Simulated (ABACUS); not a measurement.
# MnSe (F-43m) in ABACUS: notebook, part 2 of 2

ABACUS 3.10.1.

## Step 3: Relaxation of cell and atoms, SCAN, collinear spin, ferromagnetic start

The input, run_abacus.py:

```python
"""Relaxation by an ASE optimiser with ABACUS as a small file-based calculator."""
import re
import subprocess
import numpy as np
from ase.calculators.calculator import Calculator, all_changes
from ase.filters import FrechetCellFilter
from ase.io import read
from ase.optimize import BFGS
from ase.stress import full_3x3_to_voigt_6_stress
from ase.units import Bohr, GPa

atoms = read("MnSe.cif")
atoms = atoms[(-atoms.numbers).argsort(kind="stable")]  # ABACUS lists atoms element by element
pseudo = {'Se': 'Se_ONCV_PBE-1.2.upf', 'Mn': 'Mn_ONCV_PBE-1.2.upf'}
orbital = {}
magmoms = [0.0, 4.0]
kmesh = [5, 5, 5]
params = {
    'suffix': 'MnSe',
    'calculation': 'scf',
    'basis_type': 'pw',
    'pseudo_dir': './',
    'symmetry': 1,
    'dft_functional': 'scan',
    'ecutwfc': 112,
    'pseudo_rcut': 10,
    'nspin': 2,
    'nbands': 17,
    'ks_solver': 'dav',
    'smearing_method': 'fd',
    'smearing_sigma': 0.00367493,
    'scf_thr': 1e-08,
    'scf_nmax': 100,
    'mixing_type': 'broyden',
    'mixing_beta': 0.4,
    'cal_force': 1,
    'cal_stress': 1,
    'mixing_tau': 1,
    'kpar': 4,
}

def write_input(atoms):
    symbols = atoms.get_chemical_symbols()
    elements = list(dict.fromkeys(symbols))
    lines = ["ATOMIC_SPECIES"] + [f"{e} {atoms.get_masses()[symbols.index(e)]:.4f} {pseudo[e]}" for e in elements]
    if orbital:
        lines += ["", "NUMERICAL_ORBITAL"] + [orbital[e] for e in elements]
    lines += ["", "LATTICE_CONSTANT", f"{1 / Bohr:.10f}", "", "LATTICE_VECTORS"]
    lines += [" ".join(f"{x:.10f}" for x in v) for v in atoms.cell]
    lines += ["", "ATOMIC_POSITIONS", "Direct"]
    for e in elements:
        lines += ["", e, "0.0", str(symbols.count(e))]
        for i, p in enumerate(atoms.get_scaled_positions(wrap=False)):
            if symbols[i] == e:
                mag = "" if magmoms is None else " mag " + " ".join(str(x) for x in (magmoms[i] if isinstance(magmoms[i], list) else [magmoms[i]]))
                lines.append(" ".join(f"{x:.10f}" for x in p) + " 1 1 1" + mag)
    open("STRU", "w").write("\n".join(lines) + "\n")
    open("KPT", "w").write("K_POINTS\n0\nGamma\n%d %d %d 0 0 0\n" % tuple(kmesh))
    open("INPUT", "w").write("INPUT_PARAMETERS\n" + "".join(f"{k:<20s}{v}\n" for k, v in params.items()))

class Abacus(Calculator):
    implemented_properties = ["energy", "free_energy", "forces", "stress"]

    def calculate(self, atoms=None, properties=("energy",), system_changes=all_changes):
        super().calculate(atoms, properties, system_changes)
        write_input(self.atoms)
        subprocess.run(['mpirun', '-np', '4', 'abacus'], check=True)
        log = open("OUT.MnSe/running_scf.log").read()
        if "charge density convergence is achieved" not in log:
            raise RuntimeError("SCF not converged")
        rows = lambda title, n: np.array([l.split()[-3:] for l in log.split(title)[-1].split("\n")[2:2 + n]], float)
        energy = float(re.findall(r"FINAL_ETOT_IS (\S+)", log)[-1])
        stress = -rows("TOTAL-STRESS", 3) / 10 * GPa  # ABACUS prints kbar, compression positive
        self.results = dict(energy=energy, free_energy=energy, forces=rows("TOTAL-FORCE", len(self.atoms)), stress=full_3x3_to_voigt_6_stress(stress))

atoms.calc = Abacus()
opt = BFGS(FrechetCellFilter(atoms), logfile="opt.log", trajectory="relax.traj")
print("optimiser converged:", opt.run(fmax=0.02, steps=60))
```

The input, MnSe.cif:

```cif
data_MnSe
_cell_length_a 4.11536147
_cell_length_b 4.11536147
_cell_length_c 4.11536147
_cell_angle_alpha 60.00000000
_cell_angle_beta 60.00000000
_cell_angle_gamma 60.00000000
_space_group_name_H-M_alt 'P1'
_space_group_name_Hall 'P 1'
_space_group_IT_number 1
loop_
_space_group_symop_operation_xyz
'x,y,z'
loop_
_atom_site_label
_atom_site_type_symbol
_atom_site_symmetry_multiplicity
_atom_site_Wyckoff_symbol
_atom_site_fract_x
_atom_site_fract_y
_atom_site_fract_z
_atom_site_occupancy
Se1 Se 1 a 0.7500000000 0.7500000000 0.7500000000 1
Mn1 Mn 1 a 0.0000000000 0.0000000000 0.0000000000 1
```

Potentials or basis: SG15 ONCV 1.2 PBE, plane waves.

Started as:

```bash
OMP_NUM_THREADS=1 python run_abacus.py > log
```

running log:

```text
ABACUS v3.10.1

               Atomic-orbital Based Ab-initio Computation at UStc

 ------------------------------------------------------------------------------------

 READING GENERAL INFORMATION
                           global_out_dir = OUT.MnSe/
                           global_in_card = INPUT
                               pseudo_dir = ./
                              orbital_dir =
                                    DSIZE = 4
                                    GSIZE = 1

 READING UNITCELL INFORMATION
                                    ntype = 2
                  lattice constant (Bohr) = 1.88973
              lattice constant (Angstrom) = 1

 READING ATOM TYPE 1
                               atom label = Se
                      L=0, number of zeta = 1
                      L=1, number of zeta = 1
                      L=2, number of zeta = 1
             number of atom for this type = 1
               magnetization of element 1 = 0

 READING ATOM TYPE 2
                               atom label = Mn
                      L=0, number of zeta = 1
                      L=1, number of zeta = 1
                      L=2, number of zeta = 1
             number of atom for this type = 1
               magnetization of element 2 = 4

                        TOTAL ATOM NUMBER = 2
DIRECT COORDINATES
    atom                   x                   y                   z     mag                  vx                  vy                  vz
taud_Se1            0.7500000000        0.7500000000        0.7500000000  0.0000        0.0000000000        0.0000000000        0.0000000000
taud_Mn1            0.0000000000        0.0000000000        0.0000000000  4.0000        0.0000000000        0.0000000000        0.0000000000

                          Volume (Bohr^3) = 353.87
                             Volume (A^3) = 52.4381

 Lattice vectors: (Cartesian coordinate: in unit of a_0)
             +4.20134                  +0                  -0
             +2.10067            +3.63846                  -0
             +2.10067            +1.21282            +3.43038
 Reciprocal vectors: (Cartesian coordinate: in unit of 2 pi/a_0)
             +0.23802           -0.137421          -0.0971711
[... 230 lines left out ...]
     Energy           Rydberg                 eV
----------------------------------------------------------
 E_KohnSham     -218.0460036894      -2966.6680763050
 E_Harris       -217.4254162300      -2958.2245507491
 E_Fermi        0.4405536779         5.9940402945
----------------------------------------------------------
[... 167 lines left out ...]
 Density error is 1.67827487708e-09
                          Error Threshold = 5.40245654394e-11
----------------------------------------------------------
     Energy           Rydberg                 eV
----------------------------------------------------------
 E_KohnSham     -218.1264428624      -2967.7625074003
 E_KS(sigma->0) -218.1264427493      -2967.7625058606
 E_Harris       -218.1265197589      -2967.7635536307
 E_band         -29.4965545224       -401.3212128730
 E_one_elec     -151.3100882630      -2058.6793652604
 E_Hartree      78.9386765789        1074.0157940528
 E_xc           -26.3213755350       -358.1206864733
 E_Ewald        -119.4336554170      -1624.9782466402
 E_entropy(-TS) -0.0000002263        -0.0000030793
 E_descf        0.0000000000         0.0000000000
 E_exx          0.0000000000         0.0000000000
 E_Fermi        0.4958048381         6.7457708947
----------------------------------------------------------

 charge density convergence is achieved
 final etot is -2967.7625074 eV
 EFERMI = 6.7457708947 eV

 STATE ENERGY(eV) AND OCCUPATIONS    NSPIN == 2
SPIN UP :
 1/3 kpoint (Cartesian) = 0.0000 0.0000 0.0000 (7119 pws)
       1       -78.6627     0.00800000
       2       -47.2749     0.00800000
       3       -47.2749     0.00800000
       4       -47.2749     0.00800000
       5       -7.75237     0.00800000
       6        1.25109     0.00800000
[... 9 lines left out ...]
      16        12.1443    1.02849e-49
[... 25 lines left out ...]
       4       -47.2751      0.0640000
       5       -7.27850      0.0640000
       6        1.05285      0.0640000
[... 9 lines left out ...]
      16        12.6062    7.99280e-53
      17        13.2386    2.56982e-58

SPIN DOWN :
 1/3 kpoint (Cartesian) = 0.0000 0.0000 0.0000 (7119 pws)
       1       -74.3598     0.00800000
       2       -40.8171     0.00800000
       3       -40.8171     0.00800000
       4       -40.8171     0.00800000
       5       -7.56194     0.00800000
       6        3.79237     0.00800000
[... 9 lines left out ...]
      16        13.3538    3.20779e-60
[... 26 lines left out ...]
       5       -7.09632      0.0640000
       6        1.76760      0.0640000
[... 9 lines left out ...]
      16        14.1520    2.99278e-66
      17        14.2684    2.91983e-67

------------------------------------------------------------------------------------------
 TOTAL-FORCE (eV/Angstrom)
------------------------------------------------------------------------------------------
                       Se1         0.0000000000         0.0000000000         0.0000000000
                       Mn1         0.0000000000         0.0000000000         0.0000000000
------------------------------------------------------------------------------------------

----------------------------------------------------------------
 TOTAL-STRESS (KBAR)
----------------------------------------------------------------
         0.1310363398        -0.0000000000        -0.0000000000
         0.0000000000         0.1310363398        -0.0000000000
        -0.0000000000        -0.0000000000         0.1310363398
----------------------------------------------------------------
 TOTAL-PRESSURE: 0.131036 KBAR

 --------------------------------------------
 !FINAL_ETOT_IS -2967.7625074002853580 eV
 --------------------------------------------
```

INPUT:

```text
INPUT_PARAMETERS
suffix              MnSe
calculation         scf
basis_type          pw
pseudo_dir          ./
symmetry            1
dft_functional      scan
ecutwfc             112
pseudo_rcut         10
nspin               2
nbands              17
ks_solver           dav
smearing_method     fd
smearing_sigma      0.00367493
scf_thr             1e-08
scf_nmax            100
mixing_type         broyden
mixing_beta         0.4
cal_force           1
cal_stress          1
mixing_tau          1
kpar                4
```

Results:

| Property | Result |
| --- | --- |
| Free energy | -2967.7625 eV |
| Relaxed volume | 26.22 Å³/atom |
| Relaxed cell | a = 4.201 Å, b = 4.201 Å, c = 4.201 Å, α = 60.00°, β = 60.00°, γ = 60.00° |
| Space group after relaxing | F-43m (No. 216) |
| Energy gained by relaxing | 17.9 meV/atom |
| Ionic steps | 4 |
| Pressure after relaxing | 0.0 GPa |
| Band gap on the k mesh | 0.84 eV, direct |
| Net moment | 5.00 μB per cell |
| Absolute moment | 5.00 μB per cell |

Step by step:
```csv
step,energy change (eV),largest force (eV/Å),pressure (GPa),volume (Å³)
1,0.0000,0.0000,3.77,49.28
2,-0.0130,0.0000,2.93,49.90
3,-0.0355,0.0000,0.21,52.24
4,-0.0357,0.0000,0.01,52.44
```

Final structure:
```
Se Mn
1.0
     4.20134    0.00000    0.00000
     2.10067    3.63846    0.00000
     2.10067    1.21282    3.43038
Se Mn
1 1
Direct
  0.75000 0.75000 0.75000
  0.00000 0.00000 0.00000
```

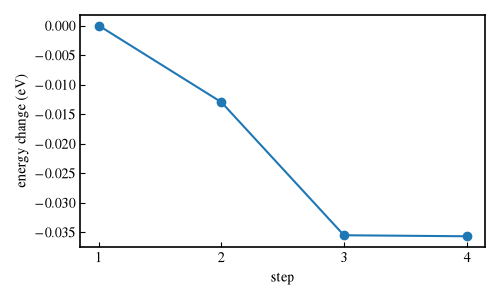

Energy along the run.

Caveat: the potentials were made for another functional, which shifts forces and pressure; an odd mesh through Γ misses points on the zone boundary, where band edges often lie; only a ferromagnetic start was run, and an antiferromagnetic order may lie lower in energy. Zero-point motion and thermal expansion aren't in these numbers.
